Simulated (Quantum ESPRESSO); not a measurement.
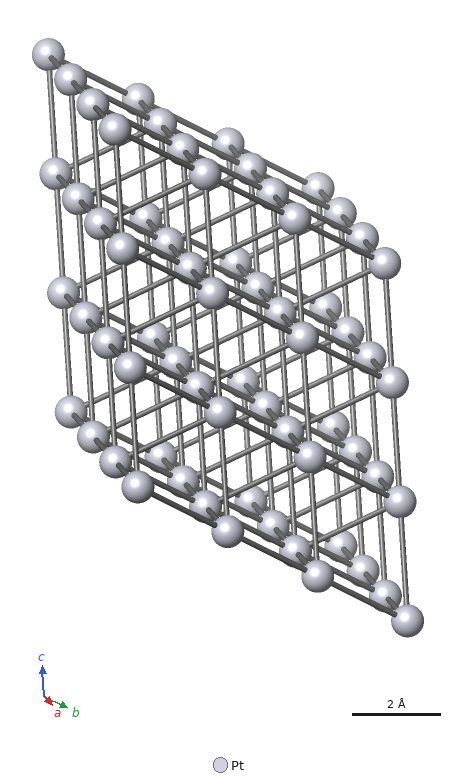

The input geometry (ball-and-stick view of the cell of the calculation, repeated 3 × 3 × 3, seen slightly off an axis). An atom can appear more than once, as a periodic image.

**Run report: Pt, single-point calculation**

The run: single-point calculation of Pt (I4/mmm, 1 atom in the cell). Method and program: Kohn-Sham DFT of a periodic cell, PBEsol, GBRV 1.5 PBEsol, no spin polarisation (Quantum ESPRESSO 7.5).

The structure derives from a Materials Project entry.

**Log**
```
This program is part of the open-source Quantum ESPRESSO suite
     for quantum simulation of materials; please cite
         "P. Giannozzi et al., J. Phys.:Condens. Matter 21 395502 (2009);
         "P. Giannozzi et al., J. Phys.:Condens. Matter 29 465901 (2017);
         "P. Giannozzi et al., J. Chem. Phys. 152 154105 (2020);
          URL
     in publications or presentations arising from this work. More details at

     Message from routine setup:
     using ibrav=0 with symmetry is DISCOURAGED, use correct ibrav instead

     K-points division:     npool     =       2
     Subspace diagonalization in iterative solution of the eigenvalue problem:
     a serial algorithm will be used

     G-vector sticks info
     --------------------
     sticks:   dense  smooth     PW     G-vecs:    dense   smooth      PW
     Sum         739     375    151                12639     4449    1133

     Using Slab Decomposition

     bravais-lattice index     =            0
     lattice parameter (alat)  =       5.2201  a.u.
     unit-cell volume          =     109.4720 (a.u.)^3
     number of atoms/cell      =            1
     number of atomic types    =            1
     number of electrons       =        16.00
     number of Kohn-Sham states=           14
     kinetic-energy cutoff     =      45.0000  Ry
     charge density cutoff     =     360.0000  Ry
     scf convergence threshold =      2.0E-10
     mixing beta               =       0.5000
     number of iterations used =            8  plain     mixing
     Exchange-correlation= SLA  PW   PSX  PSC
                           (   1   4  10   8   0   0   0)

     celldm(1)=   5.220111  celldm(2)=   0.000000  celldm(3)=   0.000000
     celldm(4)=   0.000000  celldm(5)=   0.000000  celldm(6)=   0.000000

     crystal axes: (cart. coord. in units of alat)
               a(1) = (  -0.573502   0.573502   0.584972 )
               a(2) = (   0.573502  -0.573502   0.584972 )
               a(3) = (   0.573502   0.573502  -0.584972 )

     reciprocal axes: (cart. coord. in units 2 pi/alat)
               b(1) = (  0.000000  0.871837  0.854742 )
               b(2) = (  0.871837  0.000000  0.854742 )
               b(3) = (  0.871837  0.871837  0.000000 )

     PseudoPot. # 1 for Pt read from file:
     pt_pbesol_v1.4.uspp.F.UPF
     Pseudo is Ultrasoft + core correction, Zval = 16.0
     Generated by new atomic code, or converted to UPF format
     Using radial grid of  985 points,  6 beta functions with:
                l(1) =   0
                l(2) =   0
                l(3) =   1
                l(4) =   1
                l(5) =   2
                l(6) =   2
     Q(r) pseudized with  8 coefficients,  rinner =    1.300   1.300   1.300
                                                       1.300   1.300

     atomic species   valence    mass     pseudopotential
     Pt               16.00   195.08400     Pt( 1.00)

     16 Sym. Ops., with inversion, found

   Cartesian axes

     site n.     atom                  positions (alat units)
         1        Pt     tau(   1) = (   0.0000000   0.0000000   0.0000000  )

     number of k points=   163  Fermi-Dirac smearing, width (Ry)=  0.0037

     Number of k-points >= 100: set verbosity='high' to print them.

     Dense  grid:    12639 G-vectors     FFT dimensions: (  32,  32,  32)

     Smooth grid:     4449 G-vectors     FFT dimensions: (  24,  24,  24)

     Initial potential from superposition of free atoms

     starting charge      15.5000, renormalised to      16.0000

     negative rho (up, down):  1.837E-01 0.000E+00
     Starting wfcs are   12 randomized atomic wfcs +    2 random wfcs

     Self-consistent Calculation

     iteration #  1     ecut=    45.00 Ry     beta= 0.50
     Davidson diagonalization with overlap
     ethr =  1.00E-02,  avg # of iterations =  4.3

     negative rho (up, down):  1.700E-01 0.000E+00

     total energy              =    -210.34657023 Ry
     estimated scf accuracy    <       0.83822756 Ry

     iteration #  2     ecut=    45.00 Ry     beta= 0.50
     Davidson diagonalization with overlap
     ethr =  5.24E-03,  avg # of iterations =  2.0

     negative rho (up, down):  1.709E-01 0.000E+00

     total energy              =    -210.54002975 Ry
     estimated scf accuracy    <       0.01354049 Ry

     iteration #  3     ecut=    45.00 Ry     beta= 0.50
     Davidson diagonalization with overlap
     ethr =  8.46E-05,  avg # of iterations =  2.7

     negative rho (up, down):  1.700E-01 0.000E+00

     total energy              =    -210.54256189 Ry
     estimated scf accuracy    <       0.00076664 Ry

     iteration #  4     ecut=    45.00 Ry     beta= 0.50
     Davidson diagonalization with overlap
     ethr =  4.79E-06,  avg # of iterations =  4.9

     negative rho (up, down):  1.701E-01 0.000E+00

     total energy              =    -210.54262035 Ry
     estimated scf accuracy    <       0.00000442 Ry

     iteration #  5     ecut=    45.00 Ry     beta= 0.50
     Davidson diagonalization with overlap
     ethr =  2.76E-08,  avg # of iterations =  2.4

     negative rho (up, down):  1.701E-01 0.000E+00

     total energy              =    -210.54262221 Ry
     estimated scf accuracy    <       0.00000020 Ry

     iteration #  6     ecut=    45.00 Ry     beta= 0.50
     Davidson diagonalization with overlap
     ethr =  1.23E-09,  avg # of iterations =  1.9

     negative rho (up, down):  1.701E-01 0.000E+00

     total energy              =    -210.54262223 Ry
     estimated scf accuracy    <       0.00000002 Ry

     iteration #  7     ecut=    45.00 Ry     beta= 0.50
     Davidson diagonalization with overlap
     ethr =  1.54E-10,  avg # of iterations =  2.0

     negative rho (up, down):  1.701E-01 0.000E+00

     total energy              =    -210.54262224 Ry
     estimated scf accuracy    <          3.7E-09 Ry

     iteration #  8     ecut=    45.00 Ry     beta= 0.50
     Davidson diagonalization with overlap
     ethr =  2.30E-11,  avg # of iterations =  1.6

     negative rho (up, down):  1.701E-01 0.000E+00

     End of self-consistent calculation

     Number of k-points >= 100: set verbosity='high' to print the bands.

     the Fermi energy is    20.0224 ev

!    total energy              =    -210.54262224 Ry
     estimated scf accuracy    <          1.2E-10 Ry
     smearing contrib. (-TS)   =      -0.00051709 Ry
     internal energy E=F+TS    =    -210.54210515 Ry

     The total energy is F=E-TS. E is the sum of the following terms:
     one-electron contribution =     -25.55343650 Ry
     hartree contribution      =      26.18713565 Ry
     xc contribution           =     -56.60195717 Ry
     ewald contribution        =    -154.57384712 Ry

     convergence has been achieved in   8 iterations

     negative rho (up, down):  1.701E-01 0.000E+00

     Forces acting on atoms (cartesian axes, Ry/au):

     atom    1 type  1   force =     0.00000000    0.00000000    0.00000000

     Total force =     0.000000     Total SCF correction =     0.000000

     Computing stress (Cartesian axis) and pressure

     negative rho (up, down):  1.701E-01 0.000E+00
          total   stress  (Ry/bohr**3)                   (kbar)     P=     -162.78
  -0.00113553   0.00000000   0.00000000         -167.04        0.00        0.00
  -0.00000000  -0.00113553  -0.00000000           -0.00     -167.04       -0.00
  -0.00000000  -0.00000000  -0.00104870           -0.00       -0.00     -154.27

=------------------------------------------------------------------------------=
   JOB DONE.
=------------------------------------------------------------------------------=
```

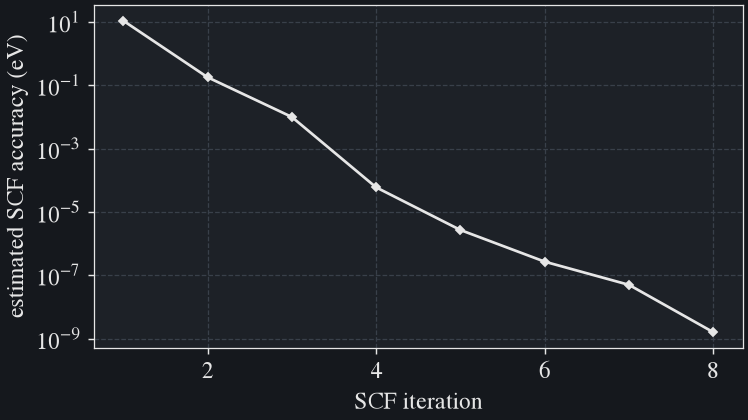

Convergence of the self-consistent field: estimated SCF accuracy against the iteration. The field takes 8 iterations in all.

The run was set up as follows.

**Input**
```
&CONTROL
  calculation = 'scf'
  prefix = 'pwscf'
  outdir = './tmp'
  pseudo_dir = './pseudo'
  tprnfor = .true.
  tstress = .true.
  disk_io = 'nowf'
/
&SYSTEM
  ibrav = 0
  nat = 1
  ntyp = 1
  ecutwfc = 45
  ecutrho = 360
  nbnd = 14
  occupations = 'smearing'
  smearing = 'fd'
  degauss = 0.00367493
/
&ELECTRONS
  conv_thr = 2d-10
  electron_maxstep = 120
  mixing_beta = 0.5
/
ATOMIC_SPECIES
Pt   195.0840 pt_pbesol_v1.4.uspp.F.UPF
CELL_PARAMETERS angstrom
  -1.5842200000    1.5842200000    1.6159044000
   1.5842200000   -1.5842200000    1.6159044000
   1.5842200000    1.5842200000   -1.6159044000
ATOMIC_POSITIONS angstrom
Pt     0.0000000000    0.0000000000    0.0000000000
K_POINTS automatic
12 12 12 0 0 0
```

Command:
```bash
OMP_NUM_THREADS=1 mpirun -n 2 pw.x -nk 2 -in pw.in > pw.out
```

**Summary**

- outcome: converged
- space group (tolerance 0.01 Å): I4/mmm (139)
- electrons treated: 16
- free energy: −2864.5783 eV
- Fermi energy: 20.022 eV
- gap on the k-point mesh: none (metallic)
- pressure: −16.28 GPa
- largest force (length of the vector): under 0.001 eV/Å
- hardware: 2 threads of Arm Neoverse V2, 24 GiB of memory available, shared host
- wall time: 7.9 s (CPU time 16 s)
- peak memory: 0.14 GiB

**Remarks**

Notes on the run: negative rho. Spin–orbit coupling is left out, which matters for Pt. The cell is under a tension of 16.3 GPa at this level, so it is not at its equilibrium volume.
